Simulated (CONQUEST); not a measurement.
# TiC (Fm-3m) in CONQUEST: reference runs

How does TiC come out in PBEsol? The cell is run as given and disturbed.

Everything below comes from runs of CONQUEST 1.3. Logs are shortened: lines on timing, memory, paths and dates and some standing lists are left out, and cuts for length are marked.

### Step 1. The crystal as given

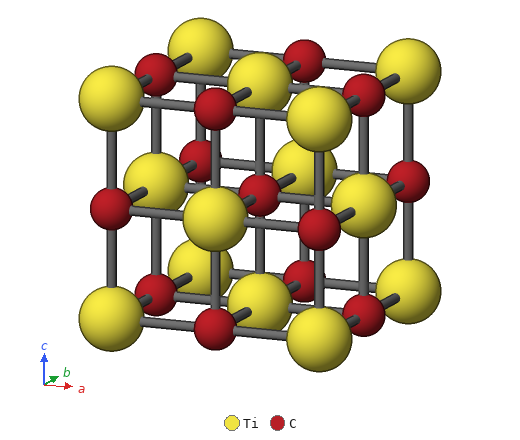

The structure, seen slightly off an axis (titanium yellow, carbon red).

The cell is a database's computed one.

### Step 2. Single point, PBEsol

File Conquest_input:

```
IO.Title TiC
IO.Coordinates coords.dat
IO.FractionalAtomicCoords T
IO.Iprint 2
IO.Iprint_init 1
General.NumberOfSpecies 2
General.PseudopotentialType hamann
AtomMove.TypeOfRun static
AtomMove.FullStress T
Grid.GridCutoff 150
DM.SolutionMethod diagon
Diag.MPMesh T
Diag.GammaCentred T
Diag.MPMeshX 9
Diag.MPMeshY 9
Diag.MPMeshZ 6
Diag.kT 0.00183747
minE.SCTolerance 1e-6
SC.MaxIters 100
IO.AtomChargeOutput T
IO.DumpChargeDensity T
IO.DumpESPot T
%block ChemicalSpeciesLabel
1 47.880 Ti
2 12.010 C
%endblock
```

File coords.dat:

```
    5.7878323138     0.0000000000     0.0000000000
    0.0000000000     5.7878323138     0.0000000000
    0.0000000000     0.0000000000     8.1852309543
4
  0.0000000000   0.0000000000   0.0000000000 1 T T T
  0.5000000000   0.5000000000   0.5000000000 1 T T T
  0.0000000000   0.0000000000   0.5000000000 2 T T T
  0.5000000000   0.5000000000   0.0000000000 2 T T T
```

Potentials or basis: PseudoDojo NC PBEsol, DZP, grid cutoff 150 Ha.

On the command line:

```console
$ OMP_NUM_THREADS=1 Conquest
```

Standard output:

```text
Simulation cell dimensions:     5.7878 a0 x     5.7878 a0 x     8.1852 a0

      Atomic coordinates (a0)
         Atom         X         Y         Z  Species
            1    0.0000    0.0000    0.0000        1
            2    2.8939    2.8939    4.0926        1
            3    0.0000    0.0000    4.0926        2
            4    2.8939    2.8939    0.0000        2

         Monkhorst-Pack mesh:   9 x   9 x   6 gamma-centred
        This calculation includes non-local pseudopotentials,
         with a maximum core radius of      8.22691935

    Job title: TiC
    Job to be run: static calculation

[... 5 lines left out ...]
      Using Fermi-Dirac smearing

    Integration grid size:     32 x   32 x   48

    Integration grid spacing:  0.181 a0 x 0.181 a0 x 0.171 a0

    Number of species:  2
    --------------------------------------------------------
    |   #  mass (au)  Charge (e)  SF Rad (a0)  NSF  Label  |
    --------------------------------------------------------
    |   1     47.880      12.000        8.501   19  Ti     |
    |   2     12.010       4.000        6.511   13  C      |
    --------------------------------------------------------
          SCF tolerance:                 0.00000100
          SCF iterations:               100

    LibXC version:  6. 2. 2
    Using the GGA functional Perdew, Burke & Ernzerhof SOL
    Using the GGA functional Perdew, Burke & Ernzerhof SOL

           radial cut-off to be used is taken to be max PAO cut-off radius for this species:    8.226919

           greatest ang. mom. for making density from PAOs:  2

           radial cut-off to be used is taken to be max PAO cut-off radius for this species:    6.247137

           greatest ang. mom. for making density from PAOs:  2
    Minimum blocs/proc is      768. Maximum blocs/proc is      768
    set_atom_dens: In set_atomic_density, electrons :      32.000000000000
 matrix_size & matrix_size_padH =           64          64

    Screened ion int: energy:     -98.429726862738 Ha

    new_SC_potl: Starting.  Tolerance:  0.10000E-05

    PulayMixSC: Starting Pulay mixing, A_up =  0.500 A_dn =  0.500
    PulayMixSC: Spin non-polarised calculation.
          Harris-Foulkes Energy            :      -130.876740154323983 Ha
          GroundState Energy (E-(1/2)TS)   :      -130.876781658181841 Ha
          Free Energy (E-TS)               :      -130.876823162039727 Ha
          DFT Total Energy                 :      -130.270204033875245 Ha
          Total number of electrons        :        32.000000000000767
    PulayMixSC: Pulay iteration     1 residual:              0.10275E-01
          Harris-Foulkes Energy            :      -130.914981590865068 Ha
          GroundState Energy (E-(1/2)TS)   :      -130.915141834185249 Ha
          Free Energy (E-TS)               :      -130.915302077505430 Ha
          DFT Total Energy                 :      -130.027791391608048 Ha
          Total number of electrons        :        32.000012148658435
    PulayMixSC: Pulay iteration     2 residual:              0.12790E-01
          Harris-Foulkes Energy            :      -130.726628022697298 Ha
          GroundState Energy (E-(1/2)TS)   :      -130.726696884152631 Ha
          Free Energy (E-TS)               :      -130.726765745607963 Ha
          DFT Total Energy                 :      -130.723581017651100 Ha
          Total number of electrons        :        32.000010963819065
    PulayMixSC: Pulay iteration     3 residual:              0.12471E-02
          Harris-Foulkes Energy            :      -130.725421126813359 Ha
          GroundState Energy (E-(1/2)TS)   :      -130.725501710128754 Ha
          Free Energy (E-TS)               :      -130.725582293444148 Ha
          DFT Total Energy                 :      -130.725182409013712 Ha
          Total number of electrons        :        32.000014147290223
    PulayMixSC: Pulay iteration     4 residual:              0.64167E-03
          Harris-Foulkes Energy            :      -130.725347348063394 Ha
          GroundState Energy (E-(1/2)TS)   :      -130.725430068451402 Ha
          Free Energy (E-TS)               :      -130.725512788839382 Ha
          DFT Total Energy                 :      -130.725144745847047 Ha
          Total number of electrons        :        32.000016260823472
    PulayMixSC: Pulay iteration     5 residual:              0.22077E-03
          Harris-Foulkes Energy            :      -130.725272145111120 Ha
          GroundState Energy (E-(1/2)TS)   :      -130.725352190713807 Ha
          Free Energy (E-TS)               :      -130.725432236316522 Ha
          DFT Total Energy                 :      -130.725269507028202 Ha
          Total number of electrons        :        32.000017385139223
    PulayMixSC: Pulay iteration     6 residual:              0.23893E-04
          Harris-Foulkes Energy            :      -130.725272191874950 Ha
          GroundState Energy (E-(1/2)TS)   :      -130.725351933502083 Ha
          Free Energy (E-TS)               :      -130.725431675129244 Ha
          DFT Total Energy                 :      -130.725271973935378 Ha
          Total number of electrons        :        32.000017335981319
    PulayMixSC: Pulay iteration     7 residual:              0.76071E-05
          Harris-Foulkes Energy            :      -130.725271970413928 Ha
          GroundState Energy (E-(1/2)TS)   :      -130.725351625708754 Ha
          Free Energy (E-TS)               :      -130.725431281003580 Ha
          DFT Total Energy                 :      -130.725271970123003 Ha
          Total number of electrons        :        32.000017956868859
    PulayMixSC: Pulay iteration     8 residual:              0.23691E-06
    PulayMixSC: Reached SCF tolerance of  0.23691E-06 after      8 iterations
      | Number of electrons      =        32.000018
      |* band energy as 2Tr[K.H] =       -35.913673976545532 Ha
      |  screened ion-ion energy =       -98.429726862738221 Ha
      |  Ha correction           =         1.070262140415389 Ha
      |  XC correction           =         2.547873999184112 Ha
      | GS Energy as E-(1/2)TS   =      -130.725351625708754 Ha
      | Free Energy as E-TS      =      -130.725431281003580 Ha
      |* Harris-Foulkes energy   =      -130.725271970413928 Ha
      |* DFT total energy        =      -130.725271970123003 Ha
      |  estimated accuracy      =        -0.000000000290925 Ha

    force: Forces on atoms (Ha/a0)
    force:  Atom   X              Y              Z
    force:     1   0.0000000000  -0.0000000000   0.0000000000
    force:     2   0.0000000000  -0.0000000000   0.0000000000
    force:     3  -0.0000000000  -0.0000000000  -0.0000000000
    force:     4  -0.0000000000  -0.0000000000   0.0000000000

    force: Maximum force :        0.00000000(Ha/a0) on atom         1 in z direction
    force: Force Residual:        0.00000000 Ha/a0
    force: Total stress:          4.77354996     0.00000000     0.00000000 GPa
                             0.00000000     4.77354996     0.00000000
                             0.00000000     0.00000000     5.07983320
    force: Average pressure:     -4.87564438 GPa

    force: Finished force
    get_E_and_F: Change in energy during last step of electronic optimisation:  0.22146E-06

    BIBLIOGRAPHY: Please consider citing the following references in the conquest.bib file

    CONQUEST:         Bowler2002pt, Miyazaki2004, Nakata2020
    Basis:            Bowler2019
    DM:               Bowler:2006xr
    Pseudopotentials: Hamann2013, Bowler2019
    XC references from LibXC:
```

It took 6.1 min on 1 thread of Intel Xeon Platinum 8259CL at 2.50GHz (Skylake/Cascade Lake), shared host; peak memory 0.95 GiB.

Results:

- Free energy: -3557.2202 eV
- Pressure: -4.9 GPa
- Band gap on the k mesh: none (metal or under the smearing width)
- Mulliken charges: Ti +1.13; C -1.13 e

Levels at points of the mesh, in eV from the Fermi level:
```
           k point  band 13  band 14  band 15  band 16  band 17  band 18  band 19  band 20
(0.00, 0.00, 0.00)    -0.03    -0.03     0.62     0.62     0.62     1.71     1.72     1.74
(0.00, 0.00, 0.50)    -0.69    -0.69    -0.43    -0.43    -0.43    -0.43     2.21     2.21
```

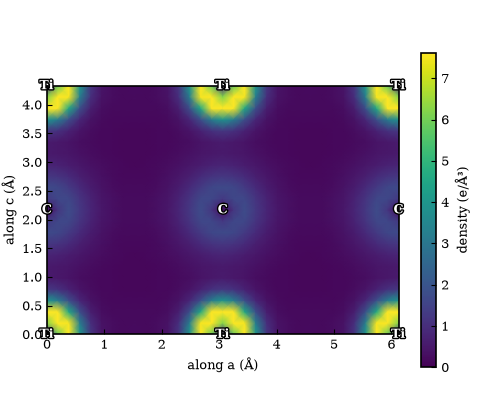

Electron density as the program wrote it (valence pseudo-density) in the ac plane at y = 0.000 (fractional), which holds Ti and C.

Caveat: Mulliken charges move with the basis; the box holds several primitive cells, so bands are folded and the points are those of the box's own zone; the basis of atomic orbitals isn't converged, which shifts pressures, moduli and gaps; the real-space grid breaks the cell's symmetry a little.

### Step 3. Single point, PBEsol (atoms moved at random, drawn with an rms of 0.05 Å)

Conquest_input: that of step 2 with these lines changed.

```diff
@@ -20,4 +20,2 @@
 IO.AtomChargeOutput T
-IO.DumpChargeDensity T
-IO.DumpESPot T
 %block ChemicalSpeciesLabel
```

File coords.dat:

```
    5.7878323138     0.0000000000     0.0000000000
    0.0000000000     5.7878323138     0.0000000000
    0.0000000000     0.0000000000     8.1852309543
4
  0.4946300000   0.4802740000   0.5018080000 1 T T T
  0.9946300000   0.9802740000   0.0018080000 1 T T T
  0.0100860000   0.9884780000   0.4959120000 2 T T T
  0.5100860000   0.4884780000   0.9959120000 2 T T T
```

Potentials or basis: PseudoDojo NC PBEsol, DZP, grid cutoff 150 Ha.

On the command line:

```console
$ OMP_NUM_THREADS=1 Conquest
```

Standard output:

```text
Simulation cell dimensions:     5.7878 a0 x     5.7878 a0 x     8.1852 a0

      Atomic coordinates (a0)
         Atom         X         Y         Z  Species
            1    2.8628    2.7797    4.1074        1
            2    5.7568    5.6737    0.0148        1
            3    0.0584    5.7211    4.0592        2
            4    2.9523    2.8272    8.1518        2

         Monkhorst-Pack mesh:   9 x   9 x   6 gamma-centred
        This calculation includes non-local pseudopotentials,
         with a maximum core radius of      8.22691935

    Job title: TiC
    Job to be run: static calculation

[... 5 lines left out ...]
      Using Fermi-Dirac smearing

    Integration grid size:     32 x   32 x   48

    Integration grid spacing:  0.181 a0 x 0.181 a0 x 0.171 a0

    Number of species:  2
    --------------------------------------------------------
    |   #  mass (au)  Charge (e)  SF Rad (a0)  NSF  Label  |
    --------------------------------------------------------
    |   1     47.880      12.000        8.501   19  Ti     |
    |   2     12.010       4.000        6.511   13  C      |
    --------------------------------------------------------
          SCF tolerance:                 0.00000100
          SCF iterations:               100

    LibXC version:  6. 2. 2
    Using the GGA functional Perdew, Burke & Ernzerhof SOL
    Using the GGA functional Perdew, Burke & Ernzerhof SOL

           radial cut-off to be used is taken to be max PAO cut-off radius for this species:    8.226919

           greatest ang. mom. for making density from PAOs:  2

           radial cut-off to be used is taken to be max PAO cut-off radius for this species:    6.247137

           greatest ang. mom. for making density from PAOs:  2
    Minimum blocs/proc is      768. Maximum blocs/proc is      768
    set_atom_dens: In set_atomic_density, electrons :      32.000000000000
 matrix_size & matrix_size_padH =           64          64

    Screened ion int: energy:     -98.423466430456 Ha

    new_SC_potl: Starting.  Tolerance:  0.10000E-05

    PulayMixSC: Starting Pulay mixing, A_up =  0.500 A_dn =  0.500
    PulayMixSC: Spin non-polarised calculation.
          Harris-Foulkes Energy            :      -130.875950856824602 Ha
          GroundState Energy (E-(1/2)TS)   :      -130.875987079335005 Ha
          Free Energy (E-TS)               :      -130.876023301845379 Ha
          DFT Total Energy                 :      -130.267382235557193 Ha
          Total number of electrons        :        31.999999999999574
    PulayMixSC: Pulay iteration     1 residual:              0.10300E-01
          Harris-Foulkes Energy            :      -130.914336418938888 Ha
          GroundState Energy (E-(1/2)TS)   :      -130.914502447648744 Ha
          Free Energy (E-TS)               :      -130.914668476358571 Ha
          DFT Total Energy                 :      -130.024214082644221 Ha
          Total number of electrons        :        32.000007555857813
    PulayMixSC: Pulay iteration     2 residual:              0.12815E-01
          Harris-Foulkes Energy            :      -130.725362902013615 Ha
          GroundState Energy (E-(1/2)TS)   :      -130.725429402184318 Ha
          Free Energy (E-TS)               :      -130.725495902354993 Ha
          DFT Total Energy                 :      -130.722321162045091 Ha
          Total number of electrons        :        32.000008615273657
    PulayMixSC: Pulay iteration     3 residual:              0.12482E-02
          Harris-Foulkes Energy            :      -130.724157150135511 Ha
          GroundState Energy (E-(1/2)TS)   :      -130.724234631941584 Ha
          Free Energy (E-TS)               :      -130.724312113747658 Ha
          DFT Total Energy                 :      -130.723916499954157 Ha
          Total number of electrons        :        32.000010315626149
    PulayMixSC: Pulay iteration     4 residual:              0.64028E-03
          Harris-Foulkes Energy            :      -130.724083242353800 Ha
          GroundState Energy (E-(1/2)TS)   :      -130.724161844890375 Ha
          Free Energy (E-TS)               :      -130.724240447426979 Ha
          DFT Total Energy                 :      -130.723891891506980 Ha
          Total number of electrons        :        32.000011625229320
    PulayMixSC: Pulay iteration     5 residual:              0.21530E-03
          Harris-Foulkes Energy            :      -130.724009461222778 Ha
          GroundState Energy (E-(1/2)TS)   :      -130.724086108048795 Ha
          Free Energy (E-TS)               :      -130.724162754874783 Ha
          DFT Total Energy                 :      -130.724007280991998 Ha
          Total number of electrons        :        32.000013771781411
    PulayMixSC: Pulay iteration     6 residual:              0.21387E-04
          Harris-Foulkes Energy            :      -130.724009153766417 Ha
          GroundState Energy (E-(1/2)TS)   :      -130.724085559036070 Ha
          Free Energy (E-TS)               :      -130.724161964305722 Ha
          DFT Total Energy                 :      -130.724009010000316 Ha
          Total number of electrons        :        32.000012974536965
    PulayMixSC: Pulay iteration     7 residual:              0.63228E-05
          Harris-Foulkes Energy            :      -130.724009569998714 Ha
          GroundState Energy (E-(1/2)TS)   :      -130.724085927109456 Ha
          Free Energy (E-TS)               :      -130.724162284220171 Ha
          DFT Total Energy                 :      -130.724009569670557 Ha
          Total number of electrons        :        32.000012122585517
    PulayMixSC: Pulay iteration     8 residual:              0.25853E-06
    PulayMixSC: Reached SCF tolerance of  0.25853E-06 after      8 iterations
      | Number of electrons      =        32.000012
      |* band energy as 2Tr[K.H] =       -35.912733036121672 Ha
      |  screened ion-ion energy =       -98.423466430455946 Ha
      |  Ha correction           =         1.063699504782374 Ha
      |  XC correction           =         2.548497820015637 Ha
      | GS Energy as E-(1/2)TS   =      -130.724085927109456 Ha
      | Free Energy as E-TS      =      -130.724162284220171 Ha
      |* Harris-Foulkes energy   =      -130.724009569998714 Ha
      |* DFT total energy        =      -130.724009569670557 Ha
      |  estimated accuracy      =        -0.000000000328157 Ha

    force: Forces on atoms (Ha/a0)
    force:  Atom   X              Y              Z
    force:     1   0.0093670585   0.0048255911  -0.0048690399
    force:     2   0.0093670585   0.0048255911  -0.0048690399
    force:     3  -0.0091436925  -0.0047030939   0.0049694162
    force:     4  -0.0091436925  -0.0047030939   0.0049694162

    force: Maximum force :        0.00936706(Ha/a0) on atom         1 in x direction
    force: Force Residual:        0.01151427 Ha/a0
    force: Total stress:          4.22428738    -0.37125602    -0.27107577 GPa
                            -0.37125602     3.94533475    -0.14101695
                            -0.27107577    -0.14101695     4.60032604
    force: Average pressure:     -4.25664939 GPa

    force: Finished force
    get_E_and_F: Change in energy during last step of electronic optimisation: -0.41623E-06

    BIBLIOGRAPHY: Please consider citing the following references in the conquest.bib file

    CONQUEST:         Bowler2002pt, Miyazaki2004, Nakata2020
    Basis:            Bowler2019
    DM:               Bowler:2006xr
    Pseudopotentials: Hamann2013, Bowler2019
    XC references from LibXC:
```

Wall time 6.1 min (1 thread of Intel Xeon Platinum 8259CL at 2.50GHz (Skylake/Cascade Lake), shared host); peak memory 0.94 GiB.

Results:

| Quantity | Value |
| --- | --- |
| Free energy | -3557.1857 eV |
| Pressure | -4.3 GPa |
| Largest force | 0.597 eV/Å |
| Band gap on the k mesh | none (metal or under the smearing width) |
| Mulliken charges | Ti +1.13; C -1.13 e |

Forces on the atoms (eV/Å):
```
Ti   0.482  0.248 -0.250
Ti   0.482  0.248 -0.250
C   -0.470 -0.242  0.256
C   -0.470 -0.242  0.256
```

Levels at points of the mesh, in eV from the Fermi level:
```
           k point  band 13  band 14  band 15  band 16  band 17  band 18  band 19  band 20
(0.00, 0.00, 0.00)    -0.06     0.05     0.49     0.53     0.61     1.27     1.55     1.88
(0.00, 0.00, 0.50)    -0.87    -0.87    -0.45    -0.45    -0.26    -0.26     2.19     2.19
```

Caveat: Mulliken charges move with the basis; the box holds several primitive cells, so bands are folded and the points are those of the box's own zone; the basis of atomic orbitals isn't converged, which shifts pressures, moduli and gaps.
